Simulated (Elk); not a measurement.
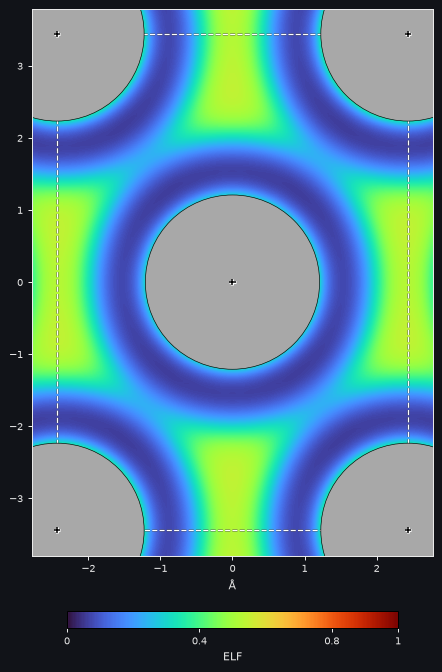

The electron localisation function on a plane through atoms (crosses mark nuclei in the plane; grey discs cover the cores).

Level of theory: Kohn-Sham DFT of a periodic cell, PBE, APW+lo converged in Elk 11.2.3 (patched build).

Candidates:
A. Sr, a = 4.87 Å, b = 4.87 Å, c = 4.87 Å, α = 90.00°, β = 90.00°, γ = 90.00°. Space group Im-3m.
B. GeSe, a = 5.62 Å, b = 5.62 Å, c = 5.62 Å, α = 90.00°, β = 90.00°, γ = 90.00°. Space group Fm-3m; a structure from a database of computed crystals, not necessarily the ambient phase.
C. AgCl, a = 3.43 Å, b = 3.43 Å, c = 3.43 Å, α = 90.00°, β = 90.00°, γ = 90.00°. Space group Pm-3m; a structure from a database of computed crystals, not necessarily the ambient phase.

Which candidate gave the map?

Candidate A: Sr on the (011) plane of the conventional cell, which holds Sr. Sr–Sr (4.22 Å): the ELF is about 0.25 at the midpoint: no localised pair shows between them.

Run times: 3 timed runs behind this (PBE single point) took 27 to 31 s of wall time each, on 4 threads of Arm Neoverse V2 or Intel Xeon Platinum 8259CL (Skylake/Cascade Lake). Launch command: `OMP_NUM_THREADS=4 elk`. The hosts were shared, so the times are rough.
